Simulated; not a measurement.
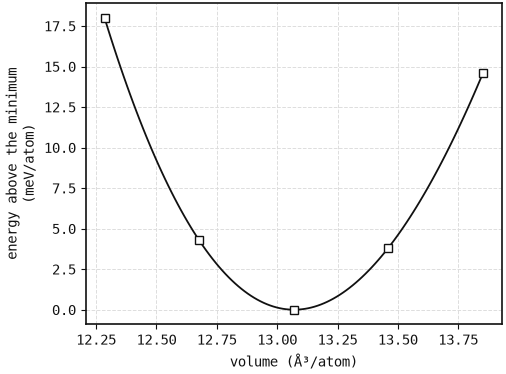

The plot gives the computed energy above the minimum against volume for CaMg₂N₂, space group P-3m1 (No. 164).

Starting cell:
```yaml
crystal:
  lattice:
    - [3.53018, 0.00000, 0.00000]
    - [-1.76509, 3.05722, 0.00000]
    - [0.00000, 0.00000, 6.05471]
  atoms:
    - { symbol: Ca, position: [0.00000, 0.00000, 0.50000] }
    - { symbol: Mg, position: [0.33333, 0.66667, 0.85983] }
    - { symbol: Mg, position: [0.66667, 0.33333, 0.14017] }
    - { symbol: N, position: [0.33333, 0.66667, 0.23299] }
    - { symbol: N, position: [0.66667, 0.33333, 0.76701] }
```

Method: third-order Birch-Murnaghan fit to density functional energies at scaled volumes of the given relaxed cell, shape and atoms relaxed at each volume; energies count from the fitted minimum; plane waves with PAW datasets, Γ-centred k mesh. Level: r2SCAN, no spin polarisation.

wave cutoff 500 eV; k mesh 9×9×4; occupations Gaussian; smearing width 0.02 eV.

From this curve and the settings, what does the calculation give for the pressure and gap on the k mesh at the same points?

The pressure falls from 7.74 GPa at volume 12.285 Å³/atom to −5.69 GPa at 13.853 Å³/atom, and changes sign near 13.07 Å³/atom. The gap on the k mesh stays open and runs from 3.028 eV at volume 12.285 Å³/atom to 2.395 eV at 13.853 Å³/atom.

```csv
volume (Å³/atom),pressure (GPa),gap on the k mesh (eV)
12.285,7.74,3.028
12.677,3.58,2.972
13.069,0.01,2.769
13.461,-3.06,2.577
13.853,-5.69,2.395
```

Note: odd k mesh can miss points on the zone edge.

Wall-clock times with 5 atoms in the input, where recorded: r2SCAN fixed-volume relaxation (4 runs), 58 to 61 s each; r2SCAN cell relaxation, 80 s. They ran on one thread of Arm Neoverse N1. Launch command: `dft run input.yaml --threads 1 --pin off --max-ram 2560MiB --backend cpu --events-out ev --progress --plain --runs-dir out`. This isn't a like-for-like benchmark. The hosts were shared, so the times are rough. The program was a development build.
